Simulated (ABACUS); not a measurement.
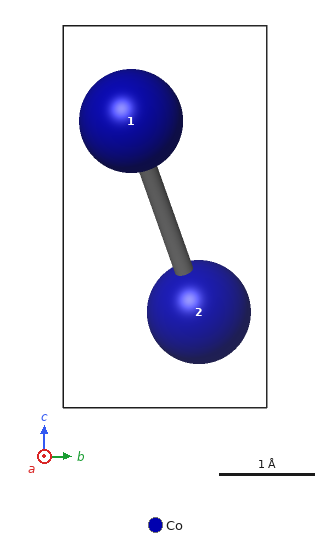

Fig. 1: The structure as given in the input (ball-and-stick view of the cell of the calculation, along the a axis; atoms are numbered from 1 in the order of the input). Near neighbours in the crystal (not all of them lie inside the picture): Co has 12 Co at 2.47 Å.

## Geometry relaxation of Co (part 1 of 2)

System: Co (P6₃/mmc, 2 atoms in the cell).
Method: Kohn-Sham DFT of a periodic cell, PW91, PseudoDojo NC SR 0.4.1 PBE standard, spin-polarised (ABACUS 3.10.1).

The structure derives from a Materials Project entry.

### Input
```python
"""Relaxation by an ASE optimiser with ABACUS as a small file-based calculator."""
import re
import subprocess
import numpy as np
from ase.calculators.calculator import Calculator, all_changes
from ase.filters import FrechetCellFilter
from ase.io import read
from ase.optimize import BFGS
from ase.stress import full_3x3_to_voigt_6_stress
from ase.units import Bohr, GPa

atoms = read("Co.cif")
atoms = atoms[(-atoms.numbers).argsort(kind="stable")]  # ABACUS lists atoms element by element
pseudo = {'Co': 'Co.upf'}
orbital = {}
magmoms = [2.0, 2.0]
kmesh = [10, 10, 6]
params = {
    'suffix': 'Co',
    'calculation': 'scf',
    'basis_type': 'pw',
    'pseudo_dir': './',
    'symmetry': 1,
    'dft_functional': 'GGA_X_PW91+GGA_C_PW91',
    'ecutwfc': 97,
    'pseudo_rcut': 10,
    'nspin': 2,
    'nbands': 23,
    'ks_solver': 'dav',
    'smearing_method': 'fd',
    'smearing_sigma': 0.00367493,
    'scf_thr': 1e-08,
    'scf_nmax': 100,
    'mixing_type': 'broyden',
    'mixing_beta': 0.4,
    'cal_force': 1,
    'cal_stress': 1,
    'kpar': 4,
}


def write_input(atoms):
    symbols = atoms.get_chemical_symbols()
    elements = list(dict.fromkeys(symbols))
    lines = ["ATOMIC_SPECIES"] + [f"{e} {atoms.get_masses()[symbols.index(e)]:.4f} {pseudo[e]}" for e in elements]
    if orbital:
        lines += ["", "NUMERICAL_ORBITAL"] + [orbital[e] for e in elements]
    lines += ["", "LATTICE_CONSTANT", f"{1 / Bohr:.10f}", "", "LATTICE_VECTORS"]
    lines += [" ".join(f"{x:.10f}" for x in v) for v in atoms.cell]
    lines += ["", "ATOMIC_POSITIONS", "Direct"]
    for e in elements:
        lines += ["", e, "0.0", str(symbols.count(e))]
        for i, p in enumerate(atoms.get_scaled_positions(wrap=False)):
            if symbols[i] == e:
                mag = "" if magmoms is None else " mag " + " ".join(str(x) for x in (magmoms[i] if isinstance(magmoms[i], list) else [magmoms[i]]))
                lines.append(" ".join(f"{x:.10f}" for x in p) + " 1 1 1" + mag)
    open("STRU", "w").write("\n".join(lines) + "\n")
    open("KPT", "w").write("K_POINTS\n0\nGamma\n%d %d %d 0 0 0\n" % tuple(kmesh))
    open("INPUT", "w").write("INPUT_PARAMETERS\n" + "".join(f"{k:<20s}{v}\n" for k, v in params.items()))


class Abacus(Calculator):
    implemented_properties = ["energy", "free_energy", "forces", "stress"]

    def calculate(self, atoms=None, properties=("energy",), system_changes=all_changes):
        super().calculate(atoms, properties, system_changes)
        write_input(self.atoms)
        subprocess.run(['mpirun', '-np', '4', 'abacus'], check=True)
        log = open("OUT.Co/running_scf.log").read()
        if "charge density convergence is achieved" not in log:
            raise RuntimeError("SCF not converged")
        rows = lambda title, n: np.array([l.split()[-3:] for l in log.split(title)[-1].split("\n")[2:2 + n]], float)
        energy = float(re.findall(r"FINAL_ETOT_IS (\S+)", log)[-1])
        stress = -rows("TOTAL-STRESS", 3) / 10 * GPa  # ABACUS prints kbar, compression positive
        self.results = dict(energy=energy, free_energy=energy, forces=rows("TOTAL-FORCE", len(self.atoms)), stress=full_3x3_to_voigt_6_stress(stress))


atoms.calc = Abacus()
opt = BFGS(FrechetCellFilter(atoms), logfile="opt.log", trajectory="relax.traj")
print("optimiser converged:", opt.run(fmax=0.01, steps=60))
```

### File Co.cif
```
data_Co
_cell_length_a 2.47199990
_cell_length_b 2.47199990
_cell_length_c 4.02114408
_cell_angle_alpha 90.00000000
_cell_angle_beta 90.00000000
_cell_angle_gamma 120.00000000
_space_group_name_H-M_alt 'P1'
_space_group_name_Hall 'P 1'
_space_group_IT_number 1
loop_
_space_group_symop_operation_xyz
'x,y,z'
loop_
_atom_site_label
_atom_site_type_symbol
_atom_site_symmetry_multiplicity
_atom_site_Wyckoff_symbol
_atom_site_fract_x
_atom_site_fract_y
_atom_site_fract_z
_atom_site_occupancy
Co1 Co 1 a 0.6666666667 0.3333333333 0.7500000000 1
Co2 Co 1 a 0.3333333333 0.6666666667 0.2500000000 1
```

### File INPUT
```
INPUT_PARAMETERS
suffix              Co
calculation         scf
basis_type          pw
pseudo_dir          ./
symmetry            1
dft_functional      GGA_X_PW91+GGA_C_PW91
ecutwfc             97
pseudo_rcut         10
nspin               2
nbands              23
ks_solver           dav
smearing_method     fd
smearing_sigma      0.00367493
scf_thr             1e-08
scf_nmax            100
mixing_type         broyden
mixing_beta         0.4
cal_force           1
cal_stress          1
kpar                4
```

### File STRU
```
ATOMIC_SPECIES
Co 58.9332 Co.upf

LATTICE_CONSTANT
1.8897261258

LATTICE_VECTORS
2.4968596083 -0.0000000000 0.0000000000
-1.2484298041 2.1623438505 -0.0000000000
0.0000000000 0.0000000000 4.0298815964

ATOMIC_POSITIONS
Direct

Co
0.0
2
0.6666666667 0.3333333333 0.7500000000 1 1 1 mag 2.0
0.3333333333 0.6666666667 0.2500000000 1 1 1 mag 2.0
```

### File KPT
```
K_POINTS
0
Gamma
10 10 6 0 0 0
```

Machine: 4 threads of AMD EPYC (Zen 3), 16 GiB of memory available, shared host.

Launched with:
```bash
OMP_NUM_THREADS=1 python run_abacus.py > log
```

### What the program printed
```
ABACUS v3.10.1

               Atomic-orbital Based Ab-initio Computation at UStc

 ------------------------------------------------------------------------------------

 READING GENERAL INFORMATION
                           global_out_dir = OUT.Co/
                           global_in_card = INPUT
                               pseudo_dir = ./
                              orbital_dir =
                                    DSIZE = 4
                                    GSIZE = 1

 READING UNITCELL INFORMATION
                                    ntype = 1
                  lattice constant (Bohr) = 1.88973
              lattice constant (Angstrom) = 1

 READING ATOM TYPE 1
                               atom label = Co
                      L=0, number of zeta = 1
                      L=1, number of zeta = 1
                      L=2, number of zeta = 1
             number of atom for this type = 2
               magnetization of element 1 = 2

                        TOTAL ATOM NUMBER = 2
DIRECT COORDINATES
    atom                   x                   y                   z     mag                  vx                  vy                  vz
taud_Co1            0.6666666667        0.3333333333        0.7500000000  2.0000        0.0000000000        0.0000000000        0.0000000000
taud_Co2            0.3333333333        0.6666666667        0.2500000000  2.0000        0.0000000000        0.0000000000        0.0000000000

                          Volume (Bohr^3) = 146.828
                             Volume (A^3) = 21.7576

 Lattice vectors: (Cartesian coordinate: in unit of a_0)
             +2.49686                  -0                  +0
             -1.24843            +2.16234                  -0
                   +0                  +0            +4.02988
 Reciprocal vectors: (Cartesian coordinate: in unit of 2 pi/a_0)
            +0.400503           +0.231231                  -0
                   +0           +0.462461                  -0
                   +0                  -0           +0.248146
 The esolver type has been set to : ksdft_pw

                PAO radial cut off (Bohr) = 10

 Read in pseudopotential file is Co.upf
                     pseudopotential type = NC
          exchange-correlation functional = PBE
                 nonlocal core correction = 1
                        valence electrons = 17
                                     lmax = 2
                           number of zeta = 4
                     number of projectors = 6
                           L of projector = 0
                           L of projector = 0
                           L of projector = 1
                           L of projector = 1
                           L of projector = 2
                           L of projector = 2
 XC functional updated to : GGA_X_PW91+GGA_C_PW91
          exchange-correlation functional = GGA_X_PW91+GGA_C_PW91
     initial pseudo atomic orbital number = 20
 The readin total magnetization is 4

 SETUP THE ELECTRONS NUMBER
            electron number of element Co = 17
      total electron number of element Co = 34
            AUTOSET number of electrons:  = 34
                           occupied bands = 17
                                   NBANDS = 23
                                   NLOCAL = 18

%%%%%%%%%%%%%%%%%%%%%%%%%%%%%%%%%%%%%%%%%%%%%%%%%%%%%%%%%%%%%%%%%%%%%%%%%%%%%%%%%%%%%%%%%%%%%%%%%%%%%%%%%%
 Warning: the number of valence electrons in pseudopotential > 9 for Co: [Ar] 3d7 4s2
 Pseudopotentials with additional electrons can yield (more) accurate outcomes, but may be less efficient.
 If you're confident that your chosen pseudopotential is appropriate, you can safely ignore this warning.
%%%%%%%%%%%%%%%%%%%%%%%%%%%%%%%%%%%%%%%%%%%%%%%%%%%%%%%%%%%%%%%%%%%%%%%%%%%%%%%%%%%%%%%%%%%%%%%%%%%%%%%%%%

 SETUP THE PLANE WAVE BASIS
 energy cutoff for charge/potential (unit:Ry) = 388
            fft grid for charge/potential = [ 30, 30, 48 ]
                        fft grid division = [ 1, 1, 1 ]
        big fft grid for charge/potential = [ 30, 30, 48 ]
                                     nbxx = 43200
                                     nrxx = 43200

 SETUP PLANE WAVES FOR CHARGE/POTENTIAL
                    number of plane waves = 18845
                         number of sticks = 595

 PARALLEL PW FOR CHARGE/POTENTIAL
     PROC   COLUMNS(POT)             PW
        1            595          18845
 --------------- sum -------------------
        1            595          18845
                            number of |g| = 958
                                  max |g| = 35.0685
                                  min |g| = 0

----------- Double Check Mixing Parameters Begin ------------
mixing_type: broyden
mixing_beta: 0.4
mixing_gg0: 1
mixing_gg0_min: 0.1
mixing_beta_mag: 1.6
mixing_gg0_mag: 0
mixing_ndim: 8
----------- Double Check Mixing Parameters End ------------

 LATTICE VECTORS: (CARTESIAN COORDINATE: IN UNIT OF A0)
             +2.49686                  -0                  +0
             -1.24843            +2.16234                  -0
                   +0                  +0            +4.02988
                       right hand lattice = 1
                                   NORM_A = 2.49686
                                   NORM_B = 2.49686
                                   NORM_C = 4.02988
                           ALPHA (DEGREE) = 90
                           BETA  (DEGREE) = 90
                           GAMMA (DEGREE) = 120

 The lattice vectors have been changed (STRU_SIMPLE.cif)

(for optimal symmetric configuration:)
                             BRAVAIS TYPE = 4
                     BRAVAIS LATTICE NAME = 04. Hexagonal cell
                                    ibrav = 4
                                    IBRAV = 4
                                  BRAVAIS = HEXAGONAL CELL
                       LATTICE CONSTANT A = 2.49686
                                C/A RATIO = 1.61398
Original cell was already a primitive cell.
                        ROTATION MATRICES = 24
              PURE POINT GROUP OPERATIONS = 12
                   SPACE GROUP OPERATIONS = 24
                                       C2 = 3
                                       C3 = 2
                                       C4 = 0
                                       C6 = 0
                                       S1 = 3
                                       S3 = 0
                                       S4 = 0
                                       S6 = 2
                              POINT GROUP = D_3d
                                       C2 = 7
                                       C3 = 2
                                       C4 = 0
                                       C6 = 2
                                       S1 = 7
                                       S3 = 2
                                       S4 = 0
                                       S6 = 2
               POINT GROUP IN SPACE GROUP = D_6h

 SETUP K-POINTS
                                    nspin = 2
                   Input type of k points = Monkhorst-Pack(Gamma)
                                   nkstot = 600
                       right hand lattice = 1
(for reciprocal lattice: )
                             BRAVAIS TYPE = 4
                     BRAVAIS LATTICE NAME = 04. Hexagonal cell
                                    ibrav = 4
                       right hand lattice = 1
(for k-lattice: )
                             BRAVAIS TYPE = 4
                     BRAVAIS LATTICE NAME = 04. Hexagonal cell
                                    ibrav = 4
                       right hand lattice = 1
                        ROTATION MATRICES = 24
                               nkstot_ibz = 56
K-POINTS REDUCTION ACCORDING TO SYMMETRY
     IBZ    DIRECT_X    DIRECT_Y    DIRECT_Z  WEIGHT  ibz2bz
       1  0.00000000  0.00000000  0.00000000  0.0017       0
       2 -0.10000000  0.10000000  0.00000000  0.0100       1
       3 -0.20000000  0.20000000  0.00000000  0.0100       2
       4 -0.30000000  0.30000000  0.00000000  0.0100       3
       5 -0.40000000  0.40000000  0.00000000  0.0100       4
       6  0.50000000  0.50000000  0.00000000  0.0050       5
       7 -0.10000000  0.20000000  0.00000000  0.0100      11
       8 -0.20000000  0.30000000  0.00000000  0.0200      12
       9 -0.30000000  0.40000000  0.00000000  0.0200      13
      10  0.50000000  0.40000000  0.00000000  0.0200      14
      11 -0.20000000  0.40000000  0.00000000  0.0100      22
      12  0.50000000  0.30000000  0.00000000  0.0200      23
      13  0.40000000  0.40000000  0.00000000  0.0100      24
      14  0.40000000  0.30000000  0.00000000  0.0100      33
      15  0.00000000  0.00000000  0.16666667  0.0033     100
      16 -0.10000000  0.10000000  0.16666667  0.0200     101
      17 -0.20000000  0.20000000  0.16666667  0.0200     102
      18 -0.30000000  0.30000000  0.16666667  0.0200     103
      19 -0.40000000  0.40000000  0.16666667  0.0200     104
      20  0.50000000  0.50000000  0.16666667  0.0100     105
      21 -0.10000000  0.20000000  0.16666667  0.0200     111
      22 -0.20000000  0.30000000  0.16666667  0.0400     112
      23 -0.30000000  0.40000000  0.16666667  0.0400     113
      24  0.50000000  0.40000000  0.16666667  0.0400     114
      25 -0.20000000  0.40000000  0.16666667  0.0200     122
      26  0.50000000  0.30000000  0.16666667  0.0400     123
      27  0.40000000  0.40000000  0.16666667  0.0200     124
      28  0.40000000  0.30000000  0.16666667  0.0200     133
      29  0.00000000  0.00000000  0.33333333  0.0033     200
      30 -0.10000000  0.10000000  0.33333333  0.0200     201
[... 26 further k points ...]

                               nkstot now = 56
[... K-POINTS DIRECT COORDINATES: 56 rows ...]

           k-point number in this process = 14
       minimum distributed K point number = 14
[... stars of the k points ...]
                             nks(nspin=2) = 28
                          nkstot(nspin=2) = 112

[... K-POINTS CARTESIAN COORDINATES: 28 rows ...]

[... K-POINTS DIRECT COORDINATES: 28 rows ...]

 SETUP PLANE WAVES FOR WAVE FUNCTIONS
     energy cutoff for wavefunc (unit:Ry) = 97
              fft grid for wave functions = [ 30, 30, 48 ]
                    number of plane waves = 3453
                         number of sticks = 199

 PARALLEL PW FOR WAVE FUNCTIONS
     PROC   COLUMNS(POT)             PW
        1            199           3453
 --------------- sum -------------------
        1            199           3453

 SETUP NONLOCAL PSEUDOPOTENTIALS IN PLANE WAVE BASIS
 Co non-local projectors:
 projector 1 L=0
 projector 2 L=0
 projector 3 L=1
 projector 4 L=1
 projector 5 L=2
 projector 6 L=2
      TOTAL NUMBER OF NONLOCAL PROJECTORS = 36

 Init Non-Local PseudoPotential table :
 Init Non-Local-Pseudopotential done.

                                     npwx = 2381

 Make real space PAO into reciprocal space.
       max mesh points in Pseudopotential = 1001
     dq(describe PAO in reciprocal space) = 0.01
                                    max q = 1186

 number of pseudo atomic orbitals for Co is 4
WARNING: norm of atomic wavefunction # 4 of atomic type Co is 0.999928, renormalized

 -------------------------------------------
 SELF-CONSISTENT
 -------------------------------------------
                                 init_chg = atomic

 PW ALGORITHM --------------- ION=   1  ELEC=   1--------------------------------
 Notice: Threshold on eigenvalues was too large.
 hsover_error=0.34 > DRHO=0.0307929
 Origin diag ethr = 0.01
 New diag ethr = 9.05674e-05
          total magnetism (Bohr mag/cell) = 3.30769
       absolute magnetism (Bohr mag/cell) = 3.38425
                        nelec for spin up = 18.6538
                      nelec for spin down = 15.3462

 Density error is 0.0318413491592
                          Error Threshold = 9.05674463573e-05
----------------------------------------------------------
     Energy           Rydberg                 eV
----------------------------------------------------------
 E_KohnSham     -612.6157112486      -8335.0643573032
 E_Harris       -614.3825666557      -8359.1036583829
 E_Fermi        1.4120688976         19.2121829761
----------------------------------------------------------

 PW ALGORITHM --------------- ION=   1  ELEC=   2--------------------------------
          total magnetism (Bohr mag/cell) = 3.28101836151
       absolute magnetism (Bohr mag/cell) = 3.6340712345
                        nelec for spin up = 18.6405091808
                      nelec for spin down = 15.3594908192

 Density error is 0.00841289605049
                          Error Threshold = 9.36510269389e-05
----------------------------------------------------------
     Energy           Rydberg                 eV
----------------------------------------------------------
 E_KohnSham     -612.6249201489      -8335.1896508200
 E_Harris       -612.2799576004      -8330.4961945644
 E_Fermi        1.3934692642         18.9591219814
----------------------------------------------------------

 PW ALGORITHM --------------- ION=   1  ELEC=   3--------------------------------
          total magnetism (Bohr mag/cell) = 3.3153659628
       absolute magnetism (Bohr mag/cell) = 3.63977625377
                        nelec for spin up = 18.6576829814
                      nelec for spin down = 15.3423170186

 Density error is 0.000200835143238
                          Error Threshold = 2.47438119132e-05
----------------------------------------------------------
     Energy           Rydberg                 eV
----------------------------------------------------------
 E_KohnSham     -612.6251527634      -8335.1928157029
 E_Harris       -612.5512761252      -8334.1876724735
 E_Fermi        1.3985622317         19.0284153584
```
